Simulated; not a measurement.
# ZrSeS (P3m1): further runs

One crystal, ZrSeS, is run at these levels: PBE; tasks: single point, equation of state.

Program: an electronic-structure code. These are calculated values, not measurements. Logs are shortened: lines on timing, memory, paths and dates and some standing lists are left out, and cuts for length are marked.

## Step 1: The crystal as given

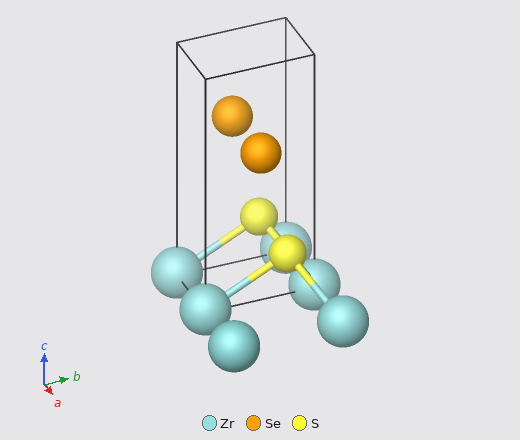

The structure, seen slightly off an axis (zirconium light teal, selenium orange, sulfur yellow).

The cell comes from a database or a generator and needn't be the stable form of this composition.

## Step 2: Single point, PBE, 23.79 Å³/atom (volume scaled by 0.94)

input.yaml reads:

```yaml
crystal:
  lattice:
    - [3.673471255, 0.0, 0.0]
    - [-1.8367356275, 3.1813194269, 0.0]
    - [0.0, 0.0, 6.1075439383]
  atoms:
    - { symbol: Zr, position: [0.0, 0.0, 0.01250955] }
    - { symbol: Se, position: [0.6666666667, 0.3333333333, 0.75337843] }
    - { symbol: S, position: [0.3333333333, 0.6666666667, 0.23411203] }
hamiltonian:
  xc: pbe
  pseudopotentials: { kind: paw }
kpoints:
  mp_grid: { grid: [8, 8, 5] }
scf:
  occupations: { method: fermi_dirac, width: 0.05 }
output:
  forces: true
  stress: true
  eigenvalues: true
  write_density: true
  write_potential: true
  elf: true
  volumetric_format: npy
```

Potentials or basis: built-in PAW.

Run with:

```sh
$ dft run input.yaml --threads 2 --pin off --max-ram 5632MiB --backend cpu --events-out ev --progress --plain --runs-dir out
```

Output:

```text
Warning: RAYON_NUM_THREADS=2 ignored (pool sized by the plan → 2); use --threads N
Engine: dft, x86_64-unknown-linux-gnu
Pseudopotentials: kind: paw
Pseudopotential: Zr, paw, valence charge 12, recommended cutoff 420 eV (normal), Zr.paw
Pseudopotential: Se, paw, valence charge 16, recommended cutoff 420 eV (normal), Se.paw
Pseudopotential: S, paw, valence charge 6, recommended cutoff 420 eV (normal), S.paw
Functional definition: PBE
  parameter kappa = 0.804
  parameter beta = 0.06672455060314922
  exchange = pbe_x(kappa = kappa, mu = beta*pi^2/3)
  correlation = pbe_c(beta = beta)
Crystal: 3 atoms, lattice volume = 71.376 Å³
Basis set: ecut = 420 eV, 1377 PW (Γ), exchange–correlation on 50×50×90 points (8 copies of the dense FFT grid, shifted against one another)
Bands: 21, of which v1, the nominal top of the filled ones, is band 17 counted from 1 (16 counted from 0)
Symmetry: 6 space group operations
Space group: P3m1 (ITA 156), of the structure as read, at distance tolerance 4.1e-5 Å
k-points: 40 of 320 (time reversal used)
Non-local potential: Zr, projectors of the file, l = 0: 3, l = 1: 2, l = 2: 2, l = 3: 2
Non-local potential: Se, projectors of the file, l = 0: 2, l = 1: 2, l = 2: 3, l = 3: 1
Non-local potential: S, projectors of the file, l = 0: 2, l = 1: 2, l = 2: 2
PAW form: soft (Blöchl's): semilocal exchange-correlation on the pseudo side does not see the compensation charge
PAW one-centre angular grid: Zr, 590 points (default); XC on 64 Gauss nodes
PAW one-centre angular grid: Se, 590 points (default); XC on 64 Gauss nodes
PAW one-centre angular grid: S, 110 points (default); XC on 64 Gauss nodes
Initial density: superposition of atomic densities (neutral atoms: chi_scale 0, normalization atom), corrected by the library's trained network
Initial wavefunctions: pseudopotential atomic-orbital guess
Functional: x = pbe(κ = 0.804, μ = 0.2195149727645171), c = pbe(β = 0.06672455060314922)
SCF iter   1: F=—  HF=-10559.261882 eV  |F-HF|=—  |Δ(HF+E_count)|=         —  Δρ=1.55e-3  dr2=3.36e-3  ethr=1.77e-3  ⟨swp⟩=5.4  Hψ=3963  notcnv=0
preconditioner: auto → Resta (q_TF=auto, 2.411 Å⁻¹)  ε∞=6.0  [insulator: Δε(μ)=0.640 eV  Ē_g=7.850 eV  σ=0.050 eV  W_gap=1.00  n_scr=22 (ndim 8)  ℏωp=17.6 eV  f_vac=0.052  D(μ)=0.00/eV (n_scr^D=0)  ε∞_Penn≈6.0]
SCF iter   2: F=—  HF=-10559.260900 eV  |F-HF|=—  |Δ(HF+E_count)|=   9.82e-4  Δρ=7.76e-4  dr2=5.85e-4  ethr=9.89e-6  ⟨swp⟩=1.5  Hψ=1297  notcnv=0
SCF iter   3: F=—  HF=-10559.261030 eV  |F-HF|=—  |Δ(HF+E_count)|=   1.30e-4  Δρ=2.29e-4  dr2=4.50e-5  ethr=1.72e-6  ⟨swp⟩=2.0  Hψ=1080  notcnv=0
SCF iter   4: F=—  HF=-10559.261023 eV  |F-HF|=—  |Δ(HF+E_count)|=   7.19e-6  Δρ=8.33e-5  dr2=7.10e-6  ethr=1.32e-7  ⟨swp⟩=2.0  Hψ=1473  notcnv=0
SCF iter   5: F=—  HF=-10559.261023 eV  |F-HF|=—  |Δ(HF+E_count)|=   8.34e-7  Δρ=2.93e-5  dr2=9.20e-7  ethr=2.09e-8  ⟨swp⟩=2.0  Hψ=1480  notcnv=0
SCF iter   6: F=—  HF=-10559.261024 eV  |F-HF|=—  |Δ(HF+E_count)|=   3.61e-7  Δρ=1.07e-5  dr2=1.12e-7  ethr=2.70e-9  ⟨swp⟩=2.2  Hψ=1227  notcnv=0
SCF iter   7: F=-10559.261024 eV  HF=-10559.261024 eV  |F-HF|=7.50e-9  |Δ(HF+E_count)|=   1.11e-7  Δρ=2.66e-6  dr2=6.78e-9  ethr=2.94e-10  ⟨swp⟩=8.1  Hψ=4993  notcnv=0
SCF 1 converged in 7 iterations: F = -10559.261024 eV  dr2 = 6.78e-9
SCF converged after 7 iterations
Free energy (F): -10559.261024 eV
Harris-Foulkes:  -10559.261024 eV  (|F-HF|=7.50e-9)
Internal energy: -10559.260966 eV  (E = F + TS)
E sigma→0 (E₀):  -10559.260995 eV
Entropy (-TS):   -0.000058 eV (-0.019 meV/atom)
Fermi energy:    8.528687 eV
--- Per-component energies (eV) ---
  E_band       = -527.902088
  E_kinetic    = 562.179633
  E_local      = -3935.606486  (includes V_loc(G=0)·N_el)
  E_nonlocal   = -489.790195
  E_hartree    = 1789.729245
  E_xc         = -365.381107
  E_vxc        = -379.607352  (∫ρ·V_xc dr)
  E_paw        = -5464.509613  (= ΣΔE_a)
  E_vpaw       = 135.464462  (= ΣTr[D̂ρ^β])
  E_aug_tail   = -0.000562  (compensation charges beyond the density's cutoff)
  E_ewald      = -2655.881881
  E_smearing   = -0.000058  (= −TS)
  E_closure    = 0.000000  (closes the sum)
  Σ components = -10559.261024   (vs F -10559.261024, Δ=0.00e0)
--- Forces (eV/Å), atoms counted from 1 ---
  atom   1  Zr     0.00000000     0.00000000     0.13331131
  atom   2  Se     0.00000000    -0.00000000    -0.87971447
  atom   3  S      0.00000000     0.00000000     0.74638294
  max |Σ_I F_I| component: 2.02e-5 eV/Å
--- Stress (GPa, compression-positive) ---
        6.148454       0.000000       0.000000
        0.000000       6.148454      -0.000000
        0.000000      -0.000000       6.455771
  P = ⅓ Tr σ = 6.2509 GPa (62.509 kbar)
--- Band table (eV; the first three rows and the last of 40) ---
  k-point 0: bands = ["-40.8966", "-38.4102", "-38.4102", "-38.4019", "-38.4019", "-38.3973", "-19.0006", "-18.8465", "-18.8465", "-4.9879", "-3.5602", "3.4698", "5.1137", "5.1137", "7.9733", "8.2310", "8.2310", "9.4726", "9.4726", "10.2348", "13.0867"]
  k-point 1: bands = ["-40.8966", "-38.4102", "-38.4102", "-38.4019", "-38.4019", "-38.3973", "-19.0008", "-18.8465", "-18.8465", "-4.9266", "-3.6604", "3.7271", "5.1228", "5.1228", "7.3793", "8.1910", "8.1910", "9.4641", "9.4641", "10.4553", "13.1974"]
  k-point 2: bands = ["-40.8966", "-38.4102", "-38.4102", "-38.4019", "-38.4019", "-38.3973", "-19.0010", "-18.8465", "-18.8465", "-4.8043", "-3.8437", "4.2957", "5.1378", "5.1378", "6.4334", "8.1281", "8.1281", "9.4499", "9.4499", "10.6423", "13.3866"]
  k-point 39: bands = ["-40.8767", "-38.4098", "-38.4081", "-38.4019", "-38.4015", "-38.3967", "-19.0686", "-18.9923", "-18.9292", "-3.7938", "-3.5386", "4.0457", "4.4439", "5.0947", "5.8329", "6.0656", "6.4795", "9.9834", "10.8482", "11.0732", "13.0280"]
```

rho_z.tsv:

```text
# z_ang	rho[e/angstrom^3]
# format = dft-planar-average/11
# lattice	3.673471255	0.000000000	0.000000000
# lattice	-1.836735627	3.181319427	0.000000000
# lattice	0.000000000	0.000000000	6.107543938
# sites	3
# site	40	0.000000000	0.000000000	0.076402626
# site	34	1.836735627	1.060439809	4.601291863
# site	16	0.000000000	2.120879618	1.429849510
0.000000	7.563465e-1
0.135723	7.626324e-1
0.271446	7.536827e-1
0.407170	7.137439e-1
0.542893	6.381000e-1
0.678616	5.498114e-1
[... 37 lines left out ...]
5.836098	6.734418e-1
5.971821	7.323382e-1
```

v_z.tsv:

```text
# z_ang	v_es[eV]	v_tot[eV]
# format = dft-planar-average/11
# xc	pbe
# density_cutoff_ev	1680
# datasets	Zr=:simpson_from_first_knot:soft	Se=:simpson_from_first_knot:soft	S=:simpson_from_first_knot:soft
# lattice	3.673471255	0.000000000	0.000000000
# lattice	-1.836735627	3.181319427	0.000000000
# lattice	0.000000000	0.000000000	6.107543938
# sites	3
# site	40	0.000000000	0.000000000	0.076402626
# site	34	1.836735627	1.060439809	4.601291863
# site	16	0.000000000	2.120879618	1.429849510
0.000000	-5.190535e0	-1.728820e1
0.135723	-5.295709e0	-1.746584e1
0.271446	-4.594332e0	-1.679283e1
0.407170	-3.257580e0	-1.541394e1
0.542893	-1.619685e0	-1.364923e1
0.678616	-1.950380e-1	-1.202301e1
[... 37 lines left out ...]
5.836098	-2.685169e0	-1.449948e1
5.971821	-4.269348e0	-1.625503e1
```

It took 4 s on 2 threads of Intel Xeon Platinum 8375C at 2.90GHz (Ice Lake), shared host; peak memory 0.47 GiB.

What came out:

- Free energy: -10559.2610 eV
- Pressure: 6.3 GPa
- Largest force: 0.880 eV/Å
- Band gap on the k mesh: 0.63 eV, indirect (least direct gap 1.24 eV)

Caveat: odd divisions of the mesh miss points on the zone boundary, where band edges often lie, so the gap on the mesh can be too wide; this functional lacks dispersion, which binds the layers, so the pressure and a relaxed spacing across them are unreliable.

## Step 3: Single point, PBE, 24.30 Å³/atom (volume scaled by 0.96)

Edit input.yaml of step 2 so:

```diff
@@ -2,5 +2,5 @@
   lattice:
-    - [3.673471255, 0.0, 0.0]
-    - [-1.8367356275, 3.1813194269, 0.0]
-    - [0.0, 0.0, 6.1075439383]
+    - [3.6993416233, 0.0, 0.0]
+    - [-1.8496708116, 3.203723823, 0.0]
+    - [0.0, 0.0, 6.1505562282]
   atoms:
@@ -20,5 +20 @@
   eigenvalues: true
-  write_density: true
-  write_potential: true
-  elf: true
-  volumetric_format: npy
```

Potentials or basis: built-in PAW.

Run with:

```sh
$ dft run input.yaml --threads 2 --pin off --max-ram 5632MiB --backend cpu --events-out ev --progress --plain --runs-dir out
```

It took 2.7 s on 2 threads of Intel Xeon Platinum 8375C at 2.90GHz (Ice Lake), shared host; peak memory 0.47 GiB.

Results (log left out):

| Quantity | Value |
| --- | --- |
| Free energy | -10559.3101 eV |
| Pressure | 4.1 GPa |
| Largest force | 0.611 eV/Å |
| Band gap on the k mesh | 0.66 eV, indirect (least direct gap 1.25 eV) |

Caveat: odd divisions of the mesh miss points on the zone boundary, where band edges often lie, so the gap on the mesh can be too wide; this functional lacks dispersion, which binds the layers, so the pressure and a relaxed spacing across them are unreliable.

## Step 4: Single point, PBE, 24.80 Å³/atom (volume scaled by 0.98)

Edit input.yaml of step 3 so:

```diff
@@ -2,5 +2,5 @@
   lattice:
-    - [3.6993416233, 0.0, 0.0]
-    - [-1.8496708116, 3.203723823, 0.0]
-    - [0.0, 0.0, 6.1505562282]
+    - [3.7248551304, 0.0, 0.0]
+    - [-1.8624275651, 3.2258191683, 0.0]
+    - [0.0, 0.0, 6.1929751978]
   atoms:
@@ -20 +20,5 @@
   eigenvalues: true
+  write_density: true
+  write_potential: true
+  elf: true
+  volumetric_format: npy
```

Run with:

```sh
$ dft run input.yaml --threads 2 --pin off --max-ram 5632MiB --backend cpu --events-out ev --progress --plain --runs-dir out
```

Wall time 4.1 s (2 threads of Intel Xeon Platinum 8375C at 2.90GHz (Ice Lake), shared host); peak memory 0.47 GiB.

It converged, with:

* Free energy: -10559.3401 eV
* Pressure: 2.2 GPa
* Largest force: 0.362 eV/Å
* Band gap on the k mesh: 0.68 eV, indirect (least direct gap 1.26 eV)

Caveat: odd divisions of the mesh miss points on the zone boundary, where band edges often lie, so the gap on the mesh can be too wide; this functional lacks dispersion, which binds the layers, so the pressure and a relaxed spacing across them are unreliable.

## Step 5: Single point, PBE, 25.31 Å³/atom

Edit input.yaml of step 4 so:

```diff
@@ -2,5 +2,5 @@
   lattice:
-    - [3.7248551304, 0.0, 0.0]
-    - [-1.8624275651, 3.2258191683, 0.0]
-    - [0.0, 0.0, 6.1929751978]
+    - [3.7500238339, 0.0, 0.0]
+    - [-1.8750119169, 3.2476159049, 0.0]
+    - [0.0, 0.0, 6.2348208942]
   atoms:
@@ -20,5 +20 @@
   eigenvalues: true
-  write_density: true
-  write_potential: true
-  elf: true
-  volumetric_format: npy
```

Run with:

```sh
$ dft run input.yaml --threads 2 --pin off --max-ram 5632MiB --backend cpu --events-out ev --progress --plain --runs-dir out
```

Run time: 3.6 s. Hardware: 2 threads of Intel Xeon Platinum 8375C at 2.90GHz (Ice Lake), shared host; peak memory 0.46 GiB.

Results (log left out):

```yaml
Free_energy: -10559.3530 eV
Pressure: 0.5 GPa
Largest_force: 0.130 eV/Å
Band_gap_on_the_k_mesh: 0.71 eV, indirect (least direct gap 1.27 eV)
```

Caveat: odd divisions of the mesh miss points on the zone boundary, where band edges often lie, so the gap on the mesh can be too wide; this functional lacks dispersion, which binds the layers, so the pressure and a relaxed spacing across them are unreliable.

## Step 6: Single point, PBE, 25.82 Å³/atom (volume scaled by 1.02)

Edit input.yaml of step 5 so:

```diff
@@ -2,5 +2,5 @@
   lattice:
-    - [3.7500238339, 0.0, 0.0]
-    - [-1.8750119169, 3.2476159049, 0.0]
-    - [0.0, 0.0, 6.2348208942]
+    - [3.7748591526, 0.0, 0.0]
+    - [-1.8874295762, 3.2691239218, 0.0]
+    - [0.0, 0.0, 6.2761123021]
   atoms:
@@ -20 +20,5 @@
   eigenvalues: true
+  write_density: true
+  write_potential: true
+  elf: true
+  volumetric_format: npy
```

Potentials or basis: built-in PAW.

Run with:

```sh
$ dft run input.yaml --threads 2 --pin off --max-ram 5632MiB --backend cpu --events-out ev --progress --plain --runs-dir out
```

It took 4.1 s on 2 threads of Intel Xeon Platinum 8375C at 2.90GHz (Ice Lake), shared host; peak memory 0.48 GiB.

Results (log left out):

| Quantity | Value |
| --- | --- |
| Free energy | -10559.3503 eV |
| Pressure | -1.1 GPa |
| Largest force | 0.185 eV/Å |
| Band gap on the k mesh | 0.73 eV, indirect (least direct gap 1.27 eV) |

Caveat: odd divisions of the mesh miss points on the zone boundary, where band edges often lie, so the gap on the mesh can be too wide; this functional lacks dispersion, which binds the layers, so the pressure and a relaxed spacing across them are unreliable.

## Step 7: Single point, PBE, 26.32 Å³/atom (volume scaled by 1.04)

Edit input.yaml of step 6 so:

```diff
@@ -2,5 +2,5 @@
   lattice:
-    - [3.7748591526, 0.0, 0.0]
-    - [-1.8874295762, 3.2691239218, 0.0]
-    - [0.0, 0.0, 6.2761123021]
+    - [3.7993719119, 0.0, 0.0]
+    - [-1.8996859559, 3.290352594, 0.0]
+    - [0.0, 0.0, 6.3168674201]
   atoms:
@@ -20,5 +20 @@
   eigenvalues: true
-  write_density: true
-  write_potential: true
-  elf: true
-  volumetric_format: npy
```

Run with:

```sh
$ dft run input.yaml --threads 2 --pin off --max-ram 5632MiB --backend cpu --events-out ev --progress --plain --runs-dir out
```

It took 3.4 s on 2 threads of Intel Xeon Platinum 8375C at 2.90GHz (Ice Lake), shared host; peak memory 0.48 GiB.

It converged, with:

| Item | Value |
| --- | --- |
| Free energy | -10559.3335 eV |
| Pressure | -2.5 GPa |
| Largest force | 0.379 eV/Å |
| Band gap on the k mesh | 0.75 eV, indirect (least direct gap 1.27 eV) |

Caveat: odd divisions of the mesh miss points on the zone boundary, where band edges often lie, so the gap on the mesh can be too wide; this functional lacks dispersion, which binds the layers, so the pressure and a relaxed spacing across them are unreliable.

## Step 8: Single point, PBE, 26.83 Å³/atom (volume scaled by 1.06)

Edit input.yaml of step 7 so:

```diff
@@ -2,5 +2,5 @@
   lattice:
-    - [3.7993719119, 0.0, 0.0]
-    - [-1.8996859559, 3.290352594, 0.0]
-    - [0.0, 0.0, 6.3168674201]
+    - [3.8235723854, 0.0, 0.0]
+    - [-1.9117861927, 3.3113108189, 0.0]
+    - [0.0, 0.0, 6.3571033292]
   atoms:
```

Run with:

```sh
$ dft run input.yaml --threads 2 --pin off --max-ram 5632MiB --backend cpu --events-out ev --progress --plain --runs-dir out
```

Wall time 3.1 s (2 threads of Intel Xeon Platinum 8375C at 2.90GHz (Ice Lake), shared host); peak memory 0.47 GiB.

Results (log left out):

| Item | Value |
| --- | --- |
| Free energy | -10559.3041 eV |
| Pressure | -3.7 GPa |
| Largest force | 0.559 eV/Å |
| Band gap on the k mesh | 0.77 eV, indirect (least direct gap 1.28 eV) |

Caveat: odd divisions of the mesh miss points on the zone boundary, where band edges often lie, so the gap on the mesh can be too wide; this functional lacks dispersion, which binds the layers, so the pressure and a relaxed spacing across them are unreliable.

## Step 9: Equation of state, PBE

Potentials or basis: built-in PAW.

No new run: the results of the series are fitted here.

Results:

- Equilibrium volume: 25.47 Å³/atom
- Bulk modulus at fixed shape and positions: 80 GPa
- Pressure derivative of the bulk modulus: 4.1

Energy against volume, from the lowest point:
```csv
volume (Å³/atom),energy (meV/atom)
23.792,30.65
24.298,14.29
24.804,4.28
25.311,0.00
25.817,0.90
26.323,6.48
26.829,16.29
```

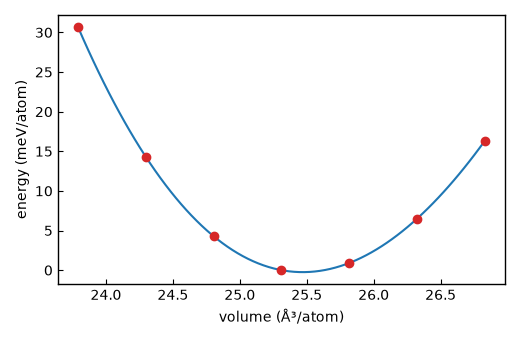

E(V) and its fit.

Caveat: the cell was scaled at fixed shape and fractional positions, which overstates the stiffness of a crystal with free parameters, most of all of layers and chains; this functional lacks dispersion, which binds the layers, so the pressure and a relaxed spacing across them are unreliable.
